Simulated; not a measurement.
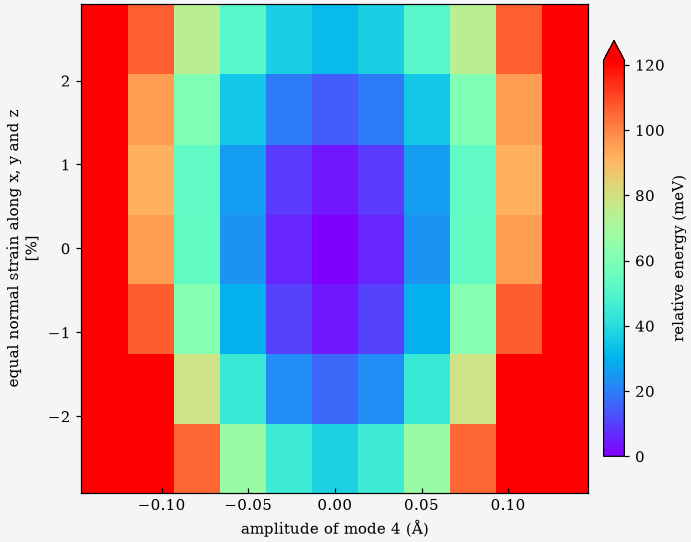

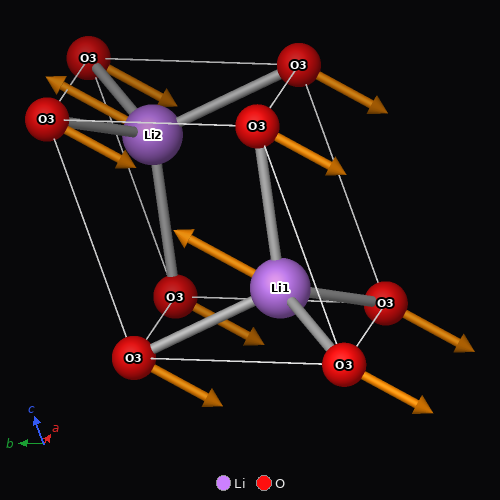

Energy landscape of Li₂O (Fm-3m, No. 225; 3 atoms in the cell). The energy is mapped over a normal mode and a strain (zone-centre modes of the 3-atom cell of this scan) (x, y and z along the cube axes). The first coordinate is: amplitude of mode 4 (422 cm⁻¹), largest displacement in the unstrained cell; the second: equal normal strain along x, y and z. Nothing is relaxed (the pattern is fixed in fractional coordinates). Grid: 11 × 7 points; 42 points were computed and 35 follow by symmetry. Points are written as (first, second). All energies are given in meV per cell relative to the lowest grid point. Level of theory: DFT PBE, scalar-relativistic, plane waves, PAW. Settings: cutoff 520 eV, k-mesh 8×8×8, gaussian smearing 0.05 eV, no spin polarisation.

In the figure: one coloured cell a grid point, one colour for all values above the top of the scale. The second picture is the structure at the lowest point

### What does the map say about the system?

The lowest grid point is at (0.000 Å, 0.00 %). No other kind of well shows on this grid. The highest grid point, (−0.133 Å, −2.50 %), lies 223 meV above the lowest. The gap on the k-mesh is 5.0 eV at the lowest point and runs from 4.6 to 5.1 eV over the map.

The values on the grid:

| second ↓, first → | −0.133 | −0.106 | −0.080 | −0.053 | −0.027 | 0.000 | 0.027 | 0.053 | 0.080 | 0.106 | 0.133 |
| --- | --- | --- | --- | --- | --- | --- | --- | --- | --- | --- | --- |
| 2.50 | 148 | 106 | 74 | 51 | 37 | 32 | 37 | 51 | 74 | 106 | 148 |
| 1.67 | 140 | 96 | 60 | 35 | 20 | 15 | 20 | 35 | 60 | 96 | 140 |
| 0.83 | 141 | 92 | 53 | 26 | 9 | 4 | 9 | 26 | 53 | 92 | 141 |
| 0.00 | 148 | 95 | 54 | 24 | 6 | 0 | 6 | 24 | 54 | 95 | 148 |
| −0.83 | 164 | 107 | 62 | 30 | 10 | 4 | 10 | 30 | 62 | 107 | 164 |
| −1.67 | 189 | 128 | 79 | 44 | 23 | 16 | 23 | 44 | 79 | 128 | 189 |
| −2.50 | 223 | 157 | 105 | 67 | 45 | 37 | 45 | 67 | 105 | 157 | 223 |

The whole map (42 points run) took 66 s on 1 thread of Arm Neoverse V2 (shared host).
